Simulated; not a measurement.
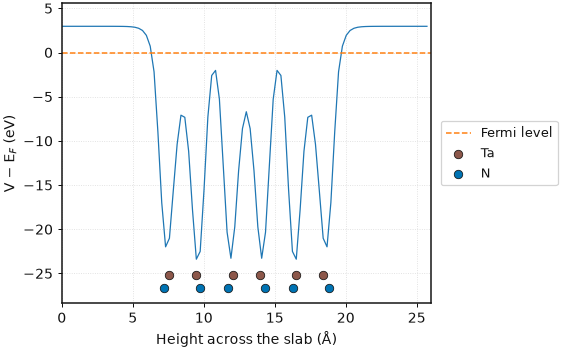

Write a caption with the findings.

Plane-averaged electrostatic potential energy of an electron across the slab; circles at the bottom mark the heights of the atoms (positions after relaxation). System: a (100) slab cut from TaN (Fm-3m), ended by TaN planes, 12 atoms in the cell. DFT r2SCAN, scalar-relativistic, plane waves, PAW, no spin polarisation, 11×11×1 k mesh, 500 eV cutoff, Gaussian smearing of 0.1 eV.

The work function is 2.97 eV, the same on both faces. The two vacuum levels agree, so the slab has no net dipole along its normal. The outermost atoms are 11.7 Å apart, which leaves 14.3 Å of vacuum in a cell 26.0 Å high.

Spin-orbit coupling is left out, which matters for Ta.

Time and hardware: the r2SCAN relaxation behind this (12 atoms in its input) took 3.5 min of wall time on one thread of AMD EPYC 9R45 (Zen 5), with a peak memory of 1.2 GiB. The host was shared, so the time is rough. The program was a development build.
